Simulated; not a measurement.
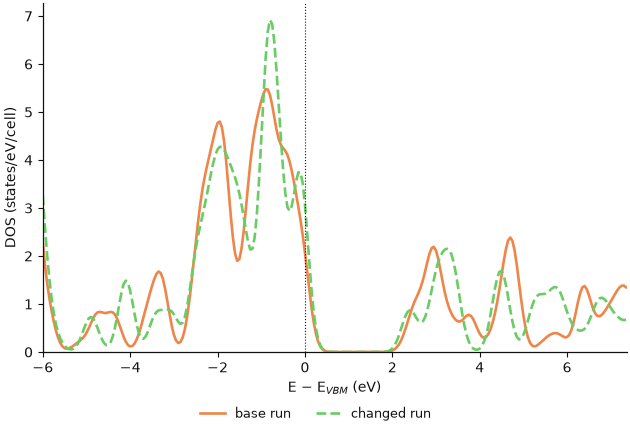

Densities of states of two runs on Na₂HgO₂, space group I4/mmm, 5 atoms in the cell, each from its own valence-band top, built from the levels of each run's k mesh with Gaussians 0.4 eV wide, which blur the band edges.

Input of the base run:

```
crystal:
  lattice:
    - [0.0, 3.444732, 0.0]
    - [3.444732, 0.0, 0.0]
    - [1.722366, 1.722366, -6.711828]
  atoms:
    - { symbol: Na, position: [0.325, 0.325, 0.35] }
    - { symbol: Na, position: [0.675, 0.675, 0.65] }
    - { symbol: O, position: [0.148, 0.148, 0.704] }
    - { symbol: O, position: [0.852, 0.852, 0.296] }
    - { symbol: Hg, position: [0.0, 0.0, 0.0] }
  symmetry: { tolerance: 0.0003 }
kpoints:
  mp_grid: { grid: [5, 5, 5], shift: [0, 0, 0] }
magnetization:
  spin_polarized: false
scf:
  occupations: { method: fermi_dirac }
hamiltonian:
  pseudopotentials: { kind: paw }
  xc: r2scan
basis:
  ecutwfc: 500
output:
  forces: true
  stress: true
  eigenvalues: true
```

Command:
```bash
dft run input.yaml --threads 1 --pin off --max-ram 2560MiB --backend cpu --events-out ev --progress --plain --runs-dir out
```

The second run changes scf.eigensolver.kind from the default to davidson and kpoints.mp_grid.shift from [0, 0, 0] to [0.5, 0.5, 0.5].

Q: What do the changes do to the electronic structure?

A: The base run has a gap of 2.23 eV on its mesh; the changed run has a gap of 2.36 eV on its mesh. The shifted mesh leaves out Γ and other symmetric points, so it misses a band edge and overstates the gap. The free energy rises by 0.4 meV an atom.

On the base run: Spin-orbit coupling is left out, which matters for Hg.

Cost: of two timed runs behind this (inputs of 5 atoms), the shorter took 3.4 s of wall time and the longer 6.4 s, on one thread of Intel Xeon 6975P-C (Granite Rapids). The hosts were shared, and the program was a development build.
